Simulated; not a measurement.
## Geometry relaxation of Mo20SiH2Cl2 (part 1 of 6)

System: Mo20SiH2Cl2 (slab, 25 atoms in the cell).
Method: DFT PBE+D3(BJ), scalar-relativistic, plane waves, PAW, no spin polarisation.

The structure derives from an entry of the Crystallography Open Database. The input holds or restrains some coordinates. It belongs to a series of runs on one base structure; here: 1 SiH2Cl2 a cell, flat, over a top Mo site. Figures and captions count atoms from 1; the log counts them from 0 in places.

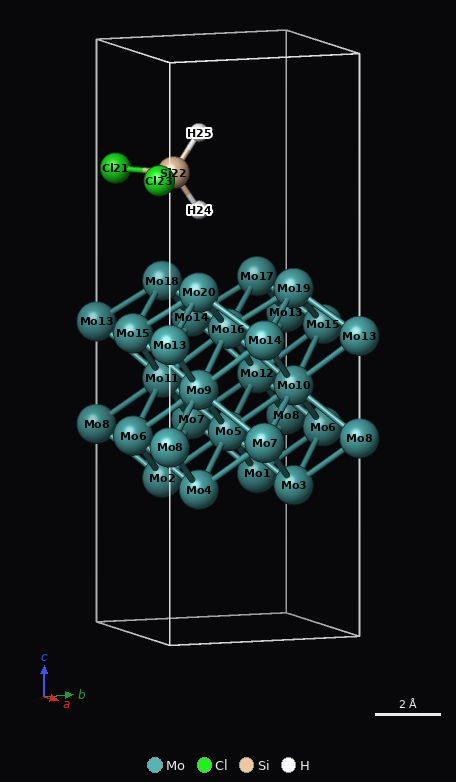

Fig. 1: The structure as given in the input (ball-and-stick view of the cell of the calculation, with the vacuum cut short, seen slightly off an axis; atoms are numbered from 1 in the order of the input). An atom can appear more than once, as a periodic image.

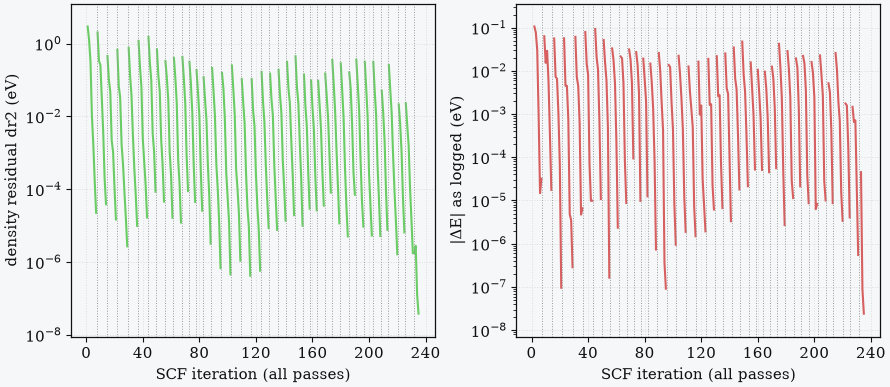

Fig. 2: Convergence of the self-consistent field: density residual dr2 and size of the energy change against the SCF iteration. The dotted lines part the SCF passes of the relaxation: geometry steps, rejected trials and re-solves on a re-selected basis. The 39 passes take 4 to 8 iterations each, 235 in all.

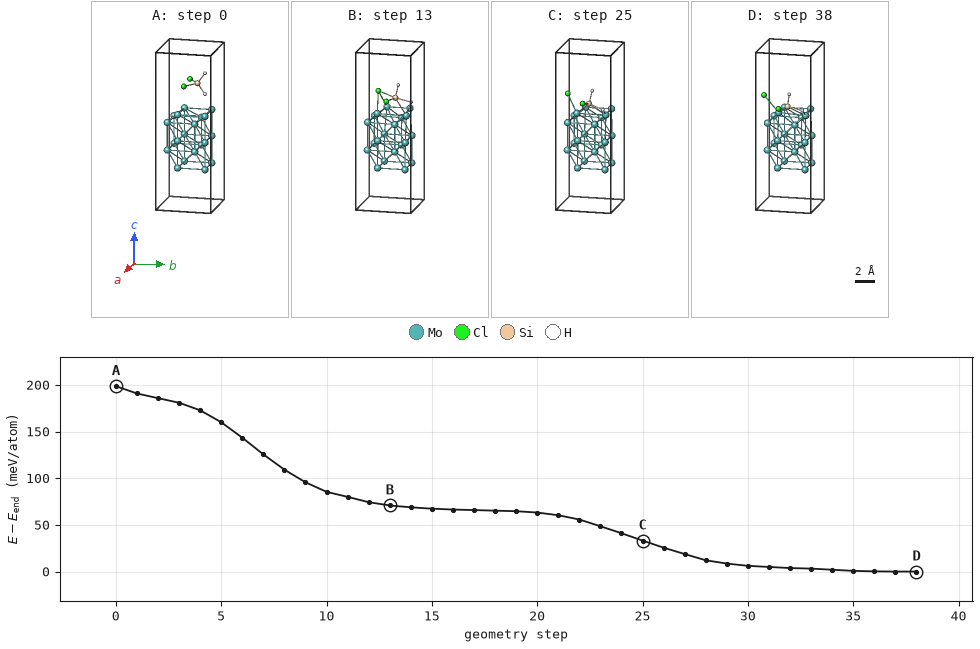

Fig. 3: Frames of the restrained relaxation (ball-and-stick view of the cell of the calculation, with the vacuum cut short (origin shifted), seen slightly off an axis) above the curves, on which the letters mark them (the first geometry is step 0 here and step 1 in the log).

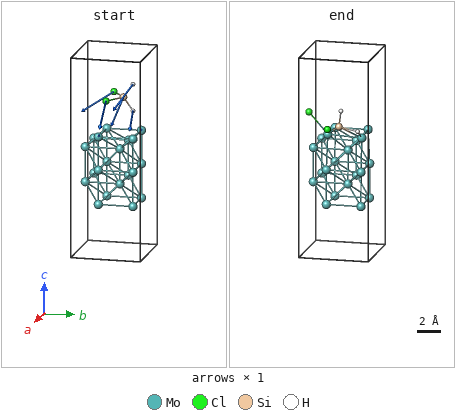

Fig. 4: Before (left) and after (right) the restrained relaxation, at one scale (ball-and-stick view of the cell of the calculation, with the vacuum cut short (origin shifted), seen slightly off an axis). The blue arrows give the displacements, at true length. The largest move is that of Cl21, 3.40 Å. Largest moves by element: Cl 3.40 Å, H 3.03 Å, Si 2.89 Å, Mo 0.30 Å. The cell doesn't change. Among the contacts that change: Mo20–Cl21 5.829 → 2.445 Å, Mo19–Cl23 5.957 → 2.592 Å, Mo20–Cl23 6.179 → 3.247 Å, Mo17–Si22 5.381 → 2.562 Å. New near contacts form: Mo13–Si22 (5.41 → 2.81 Å), Mo17–Cl23 (4.15 → 2.51 Å), Mo17–Si22 (5.38 → 2.56 Å), Mo18–Cl23 (4.47 → 2.74 Å). Near contacts open: Cl21–Si22 (2.09 → 3.74 Å), Si22–Cl23 (2.09 → 2.97 Å). Among the angles that change: H24–Si22–H25 109.5° → 89.3°. Over 38 geometry steps the energy falls by 199 meV per atom. Largest force component left free by the constraints: 1.3 eV/Å at the start, 0.031 eV/Å at the end. (Atoms are counted from 1 in the order of the input.)

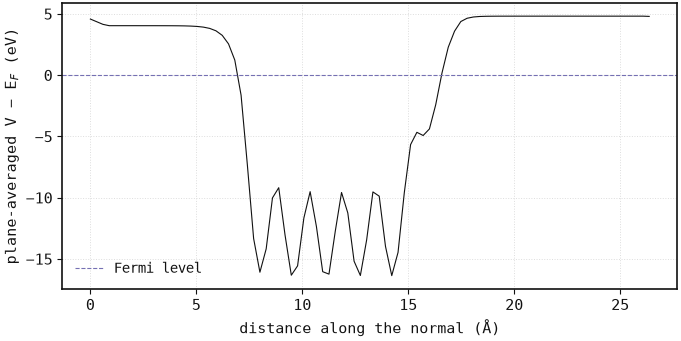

Fig. 5: Plane average of the electrostatic potential energy of an electron across the cell, from the Fermi level. The vacuum level lies 4.81 eV above the Fermi level on the upper side and 4.03 eV on the lower.

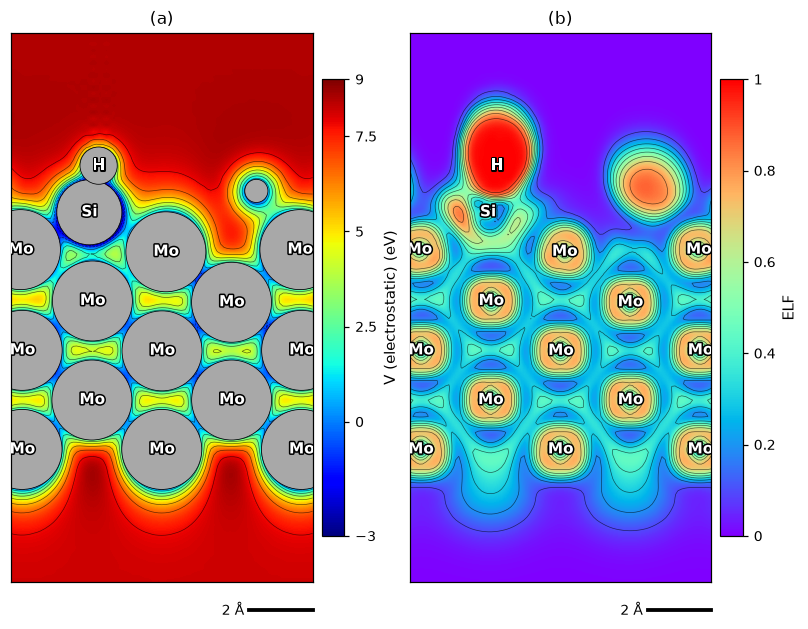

Fig. 6: (a) electrostatic potential energy of an electron; (b) electron localisation function on the (11̄0) plane of the calculation cell, a cut from vacuum to vacuum. Grey discs, where drawn, cover atomic cores. The section cuts through Mo, Si and H sites. Si–Mo (2.49 Å): the ELF is about 0.45 at the midpoint. The strong features right at Mo lie inside the PAW spheres (semicore, d or f shells) and say nothing about bonding. The plotted fields are those of the smooth pseudo-waves, so they aren't physical inside the PAW spheres.

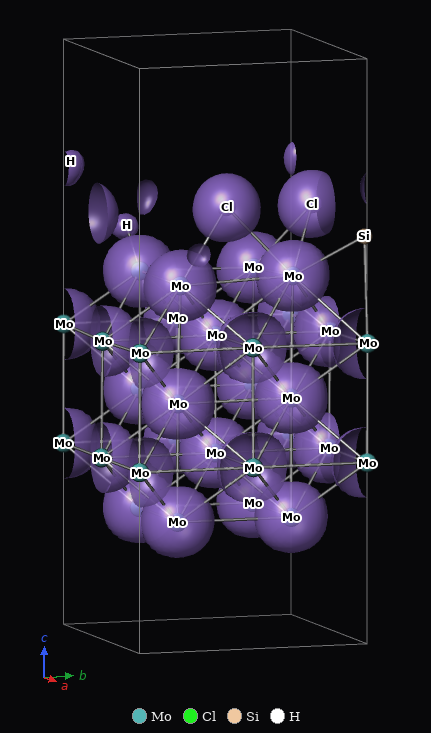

Fig. 7: Isosurface of the valence charge density (pseudo) at 0.8 e/Å³ (purple), seen slightly off an axis. Sticks mark near contacts. At this value the density breaks into separate islands; it holds about 65 % of the electrons treated as valence (semicore included). It is pinched off along the Si–H (1.51 Å), Mo–H (1.94 Å), Mo–Cl (2.45 Å) and Si–Mo (2.49 Å) contacts. On the grid the lowest density along these lines, outside the cores, is 0.66 e/Å³ (Si–H, 1.51 Å), 0.44 e/Å³ (Mo–H, 1.94 Å), 0.49 e/Å³ (Mo–Cl, 2.45 Å) and 0.48 e/Å³ (Si–Mo, 2.49 Å).

These pictures come from the run below.

Input file:
```yaml
crystal:
  lattice:
    - [6.2604336893, 0.0, 0.0]
    - [0.0, 6.2604336893, 0.0]
    - [0.0, 0.0, 26.6618336893]
  atoms:
    - { symbol: Mo, position: [0.25, 0.75, 0.3000543808] }
    - { symbol: Mo, position: [0.25, 0.25, 0.3000543808] }
    - { symbol: Mo, position: [0.75, 0.75, 0.3000543808] }
    - { symbol: Mo, position: [0.75, 0.25, 0.3000543808] }
    - { symbol: Mo, position: [0.5, 0.5, 0.3587565857] }
    - { symbol: Mo, position: [0.5, 0.0, 0.3587565857] }
    - { symbol: Mo, position: [0.0, 0.5, 0.3587565857] }
    - { symbol: Mo, position: [0.0, 0.0, 0.3587565857] }
    - { symbol: Mo, position: [0.75, 0.25, 0.4163671226] }
    - { symbol: Mo, position: [0.75, 0.75, 0.4163671226] }
    - { symbol: Mo, position: [0.25, 0.25, 0.4163671226] }
    - { symbol: Mo, position: [0.25, 0.75, 0.4163671226] }
    - { symbol: Mo, position: [0.0, 0.0, 0.4779399272] }
    - { symbol: Mo, position: [0.0, 0.5, 0.4779399272] }
    - { symbol: Mo, position: [0.5, 0.0, 0.4779399272] }
    - { symbol: Mo, position: [0.5, 0.5, 0.4779399272] }
    - { symbol: Mo, position: [0.25, 0.75, 0.5295761099] }
    - { symbol: Mo, position: [0.25, 0.25, 0.5295761099] }
    - { symbol: Mo, position: [0.75, 0.75, 0.5295761099] }
    - { symbol: Mo, position: [0.75, 0.25, 0.5295761099] }
    - { symbol: Cl, position: [0.4888488639, -0.0882745749, 0.6706279236] }
    - { symbol: Si, position: [0.7548520688, 0.1144782985, 0.6706279236] }
    - { symbol: Cl, position: [1.0346618772, -0.0687355904, 0.6706279236] }
    - { symbol: H, position: [0.75, 0.25, 0.6255935117] }
    - { symbol: H, position: [0.75, 0.25, 0.7156623355] }
basis:
  ecutwfc: 420
kpoints:
  mp_grid: { grid: [3, 3, 1] }
hamiltonian:
  xc: pbe
  dispersion: d3bj
scf:
  occupations: { method: gaussian, width: 0.1 }
output:
  forces: true
  eigenvalues: true
  write_density: true
  write_potential: true
  elf: true
  volumetric_format: npy
relax:
  adjacent_minimum: "off"
  f_tol: 0.04
  max_steps: 100
  constraints: [{ sites: [0, 1, 2, 3, 4, 5, 6, 7] }]
efield:
  axis: 3
  dipole_correction: true
  ramp_width: 0.04
```

Run as:
```bash
dft run input.yaml --threads 4 --pin off --max-ram 10240MiB --backend cpu --events-out ev --progress --plain --runs-dir out
```

Output:
```
Engine: dft, aarch64-unknown-linux-gnu
Pseudopotentials: kind: paw
Pseudopotential: Mo, paw, valence charge 14, recommended cutoff 420 eV (normal), Mo.paw
Pseudopotential: Cl, paw, valence charge 7, recommended cutoff 420 eV (normal), Cl.paw
Pseudopotential: Si, paw, valence charge 4, recommended cutoff 420 eV (normal), Si.paw
Pseudopotential: H, paw, valence charge 1, recommended cutoff 420 eV (normal), H.paw
Functional definition: PBE
  parameter kappa = 0.804
  parameter beta = 0.06672455060314922
  exchange = pbe_x(kappa = kappa, mu = beta*pi^2/3)
  correlation = pbe_c(beta = beta)
Crystal: 25 atoms, lattice volume = 1044.958 Å³
Basis set: ecut = 420 eV, 20501 PW (Γ), exchange–correlation on 90×90×360 points (8 copies of the dense FFT grid, shifted against one another)
Bands: 180, of which v1, the nominal top of the filled ones, is band 150 counted from 1 (149 counted from 0)
Symmetry: 1 space group operations
Space group: P1 (ITA 1), of the structure as read, at distance tolerance 1.0e-4 Å
k-points: 5 of 9 (time reversal used)
Non-local potential: Mo, projectors of the file, l = 0: 3, l = 1: 2, l = 2: 2, l = 3: 1
Non-local potential: Cl, projectors of the file, l = 0: 2, l = 1: 2, l = 2: 2
Non-local potential: Si, projectors of the file, l = 0: 2, l = 1: 2, l = 2: 2
Non-local potential: H, projectors of the file, l = 0: 2, l = 1: 1
PAW form: soft (Blöchl's): semilocal exchange-correlation on the pseudo side does not see the compensation charge
PAW one-centre angular grid: Mo, 590 points (default); XC on 64 Gauss nodes
PAW one-centre angular grid: Cl, 110 points (default); XC on 64 Gauss nodes
PAW one-centre angular grid: Si, 110 points (default); XC on 64 Gauss nodes
PAW one-centre angular grid: H, 110 points (default); XC on 64 Gauss nodes
Initial density: superposition of atomic densities (neutral atoms: chi_scale 0, normalization atom), corrected by the library's trained network
Initial wavefunctions: pseudopotential atomic-orbital guess
Functional: x = pbe(κ = 0.804, μ = 0.2195149727645171), c = pbe(β = 0.06672455060314922)
SCF iter   1: F=—  HF=-101944.133432 eV  |F-HF|=—  |Δ(HF+E_count)|=         —  Δρ=8.61e-3  dr2=2.95e0  ethr=1.77e-3  p=0.012 e·Å  D=2.12e-3 V/Å  ΔV_dip=-0.06 eV  dr2_dipole=1.10e-3  V_vac-E_F(+/−)=3.95/4.00 eV  ⟨swp⟩=9.4  Hψ=4012  notcnv=0
efield: sawtooth ramp at fractional position 0.9879 (placed from the atoms, in the widest stretch of the axis that holds none; the zero of the levels goes with the place), width 0.0400; the density the first Hamiltonian is built on has a dipole p = 0.012 e·Å; the dipole correction subtracts the counter field D = 2.12e-3 V/Å, which shifts the + side's vacuum level by -0.06 eV against the − side's; the planar-averaged density in the ramp window peaks in size at 1.3e-5 e/Å³
preconditioner: auto → LDOS  [metal: Δε(μ)=0.011 eV  Ē_g=4.492 eV  σ=0.100 eV  W_gap=0.06  n_scr=174 (ndim 8)  ℏωp=13.6 eV  f_vac=0.545  D(μ)=23.04/eV (n_scr^D=120)  β→1.0]
SCF iter   2: F=—  HF=-101944.027243 eV  |F-HF|=—  |Δ(HF+E_count)|=   1.06e-1  Δρ=5.86e-3  dr2=1.28e0  ethr=9.84e-4  p=0.142 e·Å  D=2.45e-2 V/Å  ΔV_dip=-0.65 eV  dr2_dipole=1.16e-1  V_vac-E_F(+/−)=3.35/4.00 eV  ⟨swp⟩=2.0  Hψ=1431  notcnv=0  defer=89
SCF iter   3: F=—  HF=-101943.949714 eV  |F-HF|=—  |Δ(HF+E_count)|=   7.75e-2  Δρ=3.33e-3  dr2=3.22e-1  ethr=4.27e-4  p=0.105 e·Å  D=1.82e-2 V/Å  ΔV_dip=-0.48 eV  dr2_dipole=8.51e-4  V_vac-E_F(+/−)=3.53/4.01 eV  ⟨swp⟩=2.0  Hψ=1396  notcnv=0  defer=64
SCF iter   4: F=—  HF=-101943.918891 eV  |F-HF|=—  |Δ(HF+E_count)|=   3.08e-2  Δρ=5.12e-4  dr2=1.06e-2  ethr=1.07e-4  p=0.118 e·Å  D=2.04e-2 V/Å  ΔV_dip=-0.54 eV  dr2_dipole=2.74e-4  V_vac-E_F(+/−)=3.47/4.02 eV  ⟨swp⟩=2.0  Hψ=1185  notcnv=0  defer=55
SCF iter   5: F=—  HF=-101943.917925 eV  |F-HF|=—  |Δ(HF+E_count)|=   9.65e-4  Δρ=2.34e-4  dr2=1.66e-3  ethr=3.55e-6  p=0.125 e·Å  D=2.17e-2 V/Å  ΔV_dip=-0.58 eV  dr2_dipole=4.10e-5  V_vac-E_F(+/−)=3.44/4.02 eV  ⟨swp⟩=2.6  Hψ=1241  notcnv=0  defer=71
SCF iter   6: F=—  HF=-101943.917910 eV  |F-HF|=—  |Δ(HF+E_count)|=   1.48e-5  Δρ=7.48e-5  dr2=1.64e-4  ethr=5.52e-7  p=0.129 e·Å  D=2.23e-2 V/Å  ΔV_dip=-0.59 eV  dr2_dipole=9.40e-7  V_vac-E_F(+/−)=3.43/4.03 eV  ⟨swp⟩=2.6  Hψ=1161  notcnv=0  defer=71
SCF iter   7: F=-101943.917939 eV  HF=-101943.917942 eV  |F-HF|=3.31e-6  |Δ(HF+E_count)|=   3.18e-5  Δρ=3.28e-5  dr2=2.25e-5  ethr=1.33e-8  p=0.131 e·Å  D=2.26e-2 V/Å  ΔV_dip=-0.60 eV  dr2_dipole=2.27e-6  V_vac-E_F(+/−)=3.43/4.03 eV  ⟨swp⟩=26.6  Hψ=9914  notcnv=0
SCF 1 converged in 7 iterations: F = -101943.917939 eV  dr2 = 2.25e-5
  greatest PAW one-centre occupation: 0.998 electrons in one spin orbital (limit 2), on the Mo atom at site 17 (counted from 0), in its partial waves of l = 0
relax step   1: F+E_penalty+E_count = -101943.91793897 eV  Δ(F+E_penalty+E_count) = +0.000e0 eV  max|allowed force component| = 1.252e0 eV/Å  Δτ_max = 0.0000 Å  (7 SCF iters, dr2 threshold 4.00e-5 eV, accepted)
Initial density: handed on by an earlier stage of this run
Initial wavefunctions: those handed on with the density
iter 1 solved again at ethr=6.71e-4 eV; its pass at ethr=3.10e-3 eV (dr2=2.01e0 eV) is discarded
```

The PBE+D3(BJ) relaxation behind this (25 atoms in its input) took 23 min (wall time) on 4 threads of Arm Neoverse V2, with a peak memory of 3.8 GiB. The host was shared, so the time is rough. The program was a development build.
